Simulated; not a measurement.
## Single-point calculation, with input and output: ZrAs2

The run: single-point calculation of ZrAs2 (Pnma, 12 atoms in the cell). Method and program: DFT, PBE, plane waves, PAW, no spin polarisation.

The structure derives from an entry of the Crystallography Open Database. The geometry comes from this level: PBE. It belongs to a series of runs on one base structure; here: own cell.

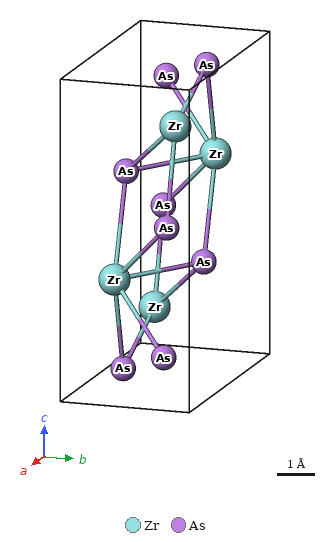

**Figure 1.** The structure as given in the input (ball-and-stick view of the cell of the calculation, seen slightly off an axis).

Results in brief

- outcome: converged
- space group (tolerance 0.01 Å): Pnma (62)
- electrons treated: 168
- free energy: −55594.6944 eV
- Fermi energy: 14.001 eV
- band gap: none (metallic)
- pressure: 0.10 GPa
- largest force (length of the vector): 0.034 eV/Å
- hardware: 2 threads of Arm Neoverse V1, 24 GiB of memory available, shared host
- wall time: 16 s (CPU time 31 s)
- peak memory: 0.79 GiB

Input file
```yaml
crystal:
  lattice:
    - [6.8381851131, 0.0, 0.0]
    - [0.0, 3.7253713978, 0.0]
    - [0.0, 0.0, 9.1154153602]
  atoms:
    - { symbol: Zr, position: [0.7718416444, 0.75, 0.8377163727] }
    - { symbol: Zr, position: [0.2281583556, 0.25, 0.1622836273] }
    - { symbol: Zr, position: [0.7281583556, 0.25, 0.3377163727] }
    - { symbol: Zr, position: [0.2718416444, 0.75, 0.6622836273] }
    - { symbol: As, position: [0.9171598445, 0.75, 0.1471593694] }
    - { symbol: As, position: [0.0828401555, 0.25, 0.8528406306] }
    - { symbol: As, position: [0.5828401555, 0.25, 0.6471593694] }
    - { symbol: As, position: [0.4171598445, 0.75, 0.3528406306] }
    - { symbol: As, position: [0.8801885906, 0.75, 0.5423907667] }
    - { symbol: As, position: [0.1198114094, 0.25, 0.4576092333] }
    - { symbol: As, position: [0.6198114094, 0.25, 0.0423907667] }
    - { symbol: As, position: [0.3801885906, 0.75, 0.9576092333] }
kpoints:
  mp_grid: { grid: [4, 6, 2] }
hamiltonian:
  xc: pbe
scf:
  occupations: { method: fermi_dirac, width: 0.02 }
  n_extra_bands: 7
output:
  forces: true
  stress: true
  eigenvalues: true
```

Command:
```bash
dft run input.yaml --threads 2 --pin off --max-ram 3686MiB --backend cpu --events-out ev --progress --plain --runs-dir out
```

What the program printed
```
scf.n_extra_bands = 7 over 84 filled bands (N_el = 168.0): the run solves 91 bands
Engine: dft, aarch64-unknown-linux-gnu
Pseudopotentials: kind: paw
Pseudopotential: Zr, paw, valence charge 12, recommended cutoff 420 eV (normal), Zr.paw
Pseudopotential: As, paw, valence charge 15, recommended cutoff 420 eV (normal), As.paw
Functional definition: PBE
  parameter kappa = 0.804
  parameter beta = 0.06672455060314922
  exchange = pbe_x(kappa = kappa, mu = beta*pi^2/3)
  correlation = pbe_c(beta = beta)
Crystal: 12 atoms, lattice volume = 232.213 Å³
Basis set: ecut = 420 eV, 4537 PW (Γ), exchange–correlation on 96×50×128 points (8 copies of the dense FFT grid, shifted against one another)
Bands: 91, of which v1, the nominal top of the filled ones, is band 84 counted from 1 (83 counted from 0)
Symmetry: 8 space group operations
Space group: Pnma (ITA 62), of the structure as read, at distance tolerance 6.1e-5 Å
k-points: 24 of 48
Non-local potential: Zr, projectors of the file, l = 0: 3, l = 1: 2, l = 2: 2, l = 3: 2
Non-local potential: As, projectors of the file, l = 0: 2, l = 1: 2, l = 2: 3, l = 3: 1
PAW form: soft (Blöchl's): semilocal exchange-correlation on the pseudo side does not see the compensation charge
PAW one-centre angular grid: Zr, 590 points (default); XC on 64 Gauss nodes
PAW one-centre angular grid: As, 590 points (default); XC on 64 Gauss nodes
Initial density: superposition of atomic densities (neutral atoms: chi_scale 0, normalization atom), corrected by the library's trained network
Initial wavefunctions: pseudopotential atomic-orbital guess
Functional: x = pbe(κ = 0.804, μ = 0.2195149727645171), c = pbe(β = 0.06672455060314922)
SCF iter   1: F=—  HF=-55594.686427 eV  |F-HF|=—  |Δ(HF+E_count)|=         —  Δρ=3.77e-3  dr2=2.17e-2  ethr=1.77e-3  ⟨swp⟩=6.0  Hψ=8155  notcnv=0
preconditioner: auto → Resta (q_TF=auto, 2.585 Å⁻¹)  ε∞=8.6  [insulator: Δε(μ)=0.056 eV  Ē_g=6.622 eV  σ=0.020 eV  W_gap=0.56  n_scr=64 (ndim 8)  ℏωp=18.2 eV  f_vac=0.000  D(μ)=2.53/eV (n_scr^D=10)  ε∞_Penn≈8.6]
SCF iter   2: F=—  HF=-55594.690666 eV  |F-HF|=—  |Δ(HF+E_count)|=   4.24e-3  Δρ=2.19e-3  dr2=6.39e-3  ethr=1.29e-5  ⟨swp⟩=2.0  Hψ=4799  notcnv=0  defer=37
SCF iter   3: F=—  HF=-55594.694903 eV  |F-HF|=—  |Δ(HF+E_count)|=   4.24e-3  Δρ=4.96e-4  dr2=6.92e-4  ethr=3.81e-6  ⟨swp⟩=2.0  Hψ=4198  notcnv=0  defer=37
SCF iter   4: F=—  HF=-55594.694459 eV  |F-HF|=—  |Δ(HF+E_count)|=   4.43e-4  Δρ=1.56e-4  dr2=4.46e-5  ethr=4.12e-7  ⟨swp⟩=2.0  Hψ=4070  notcnv=0  defer=37
SCF iter   5: F=—  HF=-55594.694375 eV  |F-HF|=—  |Δ(HF+E_count)|=   8.45e-5  Δρ=3.93e-5  dr2=3.12e-6  ethr=2.65e-8  ⟨swp⟩=2.0  Hψ=4070  notcnv=0  defer=37
SCF iter   6: F=—  HF=-55594.694371 eV  |F-HF|=—  |Δ(HF+E_count)|=   3.80e-6  Δρ=1.57e-5  dr2=7.44e-7  ethr=1.86e-9  ⟨swp⟩=2.0  Hψ=4115  notcnv=0  defer=37
SCF iter   7: F=-55594.694371 eV  HF=-55594.694371 eV  |F-HF|=7.03e-8  |Δ(HF+E_count)|=   8.44e-8  Δρ=4.92e-6  dr2=5.32e-8  ethr=5.95e-11  ⟨swp⟩=6.3  Hψ=9317  notcnv=0
SCF 1 converged in 7 iterations: F = -55594.694371 eV  dr2 = 5.32e-8
  greatest PAW one-centre occupation: 0.999 electrons in one spin orbital (limit 2), on the As atom at site 11 (counted from 0), in its partial waves of l = 2
```

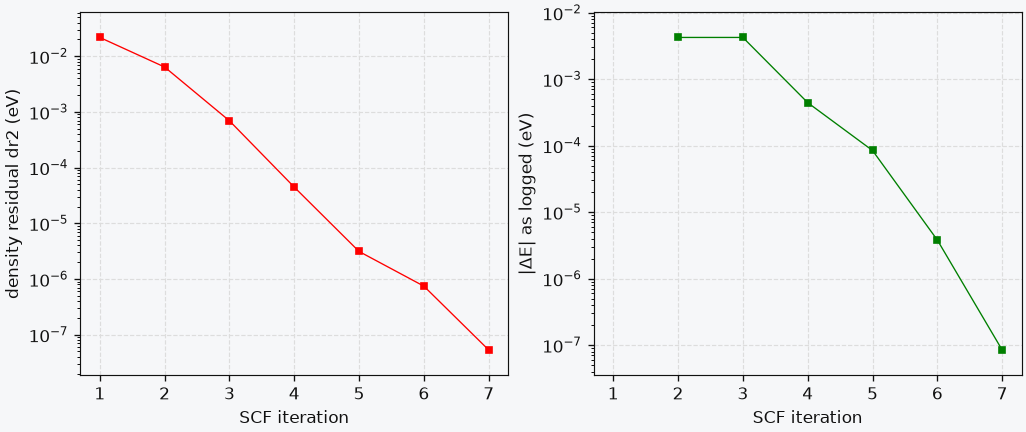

**Figure 2.** Convergence of the self-consistent field: density residual dr2 and size of the energy change against the SCF iteration. The residual falls at every step.

```
SCF converged after 7 iterations
Free energy (F): -55594.694371 eV
Harris-Foulkes:  -55594.694371 eV  (|F-HF|=7.03e-8)
Internal energy: -55594.690935 eV  (E = F + TS)
E sigma→0 (E₀):  -55594.692653 eV
Entropy (-TS):   -0.003436 eV (-0.286 meV/atom)
Fermi energy:    14.001421 eV
--- Per-component energies (eV) ---
  E_band       = -1860.194638
  E_kinetic    = 2163.575545
  E_local      = -14519.320849  (includes V_loc(G=0)·N_el)
  E_nonlocal   = -5046.424728
  E_hartree    = 7708.403926
  E_xc         = -1288.465162
  E_vxc        = -1409.114991  (∫ρ·V_xc dr)
  E_paw        = -26497.787825  (= ΣΔE_a)
  E_vpaw       = 1534.287627  (= ΣTr[D̂ρ^β])
  E_aug_tail   = 0.000162  (compensation charges beyond the density's cutoff)
  E_ewald      = -18114.672005
  E_smearing   = -0.003436  (= −TS)
  E_closure    = -0.000000  (closes the sum)
  Σ components = -55594.694371   (vs F -55594.694371, Δ=0.00e0)
--- Forces (eV/Å), atoms counted from 1 ---
  atom   1  Zr     0.03337274     0.00000000     0.00408031
  atom   2  Zr    -0.03337274    -0.00000000    -0.00408031
  atom   3  Zr    -0.03337274    -0.00000000     0.00408031
  atom   4  Zr     0.03337274     0.00000000    -0.00408031
  atom   5  As     0.01974892    -0.00000000     0.00842005
  atom   6  As    -0.01974892     0.00000000    -0.00842005
  atom   7  As    -0.01974892     0.00000000     0.00842005
  atom   8  As     0.01974892    -0.00000000    -0.00842005
  atom   9  As     0.01037930    -0.00000000     0.00162899
  atom  10  As    -0.01037930     0.00000000    -0.00162899
  atom  11  As    -0.01037930     0.00000000     0.00162899
  atom  12  As     0.01037930    -0.00000000    -0.00162899
  max |Σ_I F_I| component: 5.20e-18 eV/Å
--- Stress (GPa, compression-positive) ---
        0.105517       0.000000      -0.000000
        0.000000       0.275489       0.000000
       -0.000000       0.000000      -0.083641
  P = ⅓ Tr σ = 0.0991 GPa (0.991 kbar)
--- Band table (eV; the first three rows and the last of 24) ---
  k-point 0: bands = ["-35.4187", "-35.4179", "-35.4120", "-35.4119", "-22.1938", "-22.1938", "-22.1640", "-22.1635", "-22.1171", "-22.1169", "-22.0877", "-22.0877", "-22.0524", "-22.0518", "-22.0514", "-22.0511", "-22.0328", "-22.0318", "-22.0301", "-22.0299", "-22.0242", "-22.0239", "-21.9855", "-21.9853", "-21.3579", "-21.3575", "-21.3570", "-21.3566", "-21.3526", "-21.3521", "-21.3518", "-21.3517", "-21.3356", "-21.3350", "-21.3339", "-21.3338", "-21.3331", "-21.3329", "-21.3288", "-21.3287", "-21.3239", "-21.3236", "-21.3234", "-21.3233", "-13.5680", "-13.5479", "-13.5237", "-13.5082", "-13.4981", "-13.4633", "-13.4303", "-13.4196", "-13.3973", "-13.3916", "-13.3794", "-13.3793", "-0.1164", "0.5647", "2.4641", "2.6812", "3.0463", "3.0979", "4.8952", "4.9633", "8.8389", "8.9310", "9.3384", "9.3940", "10.1423", "10.3362", "10.7170", "10.8891", "11.2029", "11.5560", "11.6675", "11.9389", "12.1536", "12.2586", "12.3131", "12.4140", "12.4659", "13.0741", "13.5172", "13.6625", "13.9391", "14.5779", "14.7298", "14.8664", "14.9618", "15.2799", "15.3767"]
  k-point 1: bands = ["-35.4183", "-35.4183", "-35.4119", "-35.4119", "-22.1938", "-22.1938", "-22.1638", "-22.1638", "-22.1170", "-22.1170", "-22.0877", "-22.0877", "-22.0521", "-22.0521", "-22.0513", "-22.0513", "-22.0323", "-22.0323", "-22.0300", "-22.0300", "-22.0241", "-22.0241", "-21.9854", "-21.9854", "-21.3577", "-21.3577", "-21.3567", "-21.3567", "-21.3523", "-21.3523", "-21.3517", "-21.3517", "-21.3353", "-21.3353", "-21.3338", "-21.3338", "-21.3330", "-21.3330", "-21.3288", "-21.3288", "-21.3238", "-21.3238", "-21.3233", "-21.3233", "-13.5582", "-13.5582", "-13.5161", "-13.5161", "-13.4810", "-13.4810", "-13.4244", "-13.4244", "-13.3946", "-13.3946", "-13.3792", "-13.3792", "0.1836", "0.1836", "2.6414", "2.6414", "3.0503", "3.0503", "4.9437", "4.9437", "8.5303", "8.5303", "9.6197", "9.6197", "10.5111", "10.5111", "10.8742", "10.8742", "11.3195", "11.3195", "11.9242", "11.9242", "11.9340", "11.9340", "12.4084", "12.4084", "12.5299", "12.5299", "13.8048", "13.8048", "14.2268", "14.2268", "15.0111", "15.0111", "15.0247", "15.0247", "15.3492"]
  k-point 2: bands = ["-35.4168", "-35.4161", "-35.4102", "-35.4101", "-22.1881", "-22.1881", "-22.1602", "-22.1597", "-22.1196", "-22.1194", "-22.0978", "-22.0978", "-22.0532", "-22.0527", "-22.0523", "-22.0521", "-22.0316", "-22.0309", "-22.0298", "-22.0294", "-22.0186", "-22.0182", "-21.9868", "-21.9867", "-21.3581", "-21.3576", "-21.3574", "-21.3570", "-21.3520", "-21.3515", "-21.3512", "-21.3512", "-21.3355", "-21.3351", "-21.3339", "-21.3339", "-21.3329", "-21.3329", "-21.3295", "-21.3294", "-21.3233", "-21.3231", "-21.3231", "-21.3229", "-13.5604", "-13.5428", "-13.5171", "-13.5038", "-13.4905", "-13.4602", "-13.4341", "-13.4293", "-13.4247", "-13.4155", "-13.4143", "-13.4140", "0.1695", "0.8041", "2.6497", "2.8345", "3.1830", "3.2033", "4.7066", "4.7359", "8.5926", "8.6383", "9.2106", "9.3044", "9.6540", "10.0958", "10.2093", "10.7633", "11.0106", "11.0935", "11.1910", "11.6104", "11.6296", "11.8570", "11.9906", "12.5627", "12.7086", "13.4998", "13.7501", "13.8358", "13.9552", "14.4503", "14.5765", "14.8697", "14.9600", "15.3896", "15.4130"]
  k-point 23: bands = ["-35.4078", "-35.4078", "-35.4078", "-35.4078", "-22.1482", "-22.1482", "-22.1482", "-22.1482", "-22.1374", "-22.1374", "-22.1374", "-22.1374", "-22.0548", "-22.0548", "-22.0548", "-22.0548", "-22.0287", "-22.0287", "-22.0287", "-22.0287", "-21.9980", "-21.9980", "-21.9980", "-21.9980", "-21.3583", "-21.3583", "-21.3583", "-21.3583", "-21.3501", "-21.3501", "-21.3501", "-21.3501", "-21.3346", "-21.3346", "-21.3346", "-21.3346", "-21.3319", "-21.3319", "-21.3319", "-21.3319", "-21.3218", "-21.3218", "-21.3218", "-21.3218", "-13.5320", "-13.5320", "-13.5320", "-13.5320", "-13.5122", "-13.5122", "-13.5122", "-13.5122", "-13.4307", "-13.4307", "-13.4307", "-13.4307", "2.4779", "2.4779", "2.4779", "2.4779", "3.4190", "3.4190", "3.4190", "3.4190", "8.3819", "8.3819", "8.3819", "8.3819", "9.7325", "9.7325", "9.7325", "9.7325", "10.6975", "10.6975", "10.6975", "10.6975", "11.7478", "11.7478", "11.7478", "11.7478", "12.1079", "12.1079", "12.1079", "12.1079", "15.7250", "15.7250", "15.7250", "15.7250", "16.1677", "16.1677", "16.1677"]
```
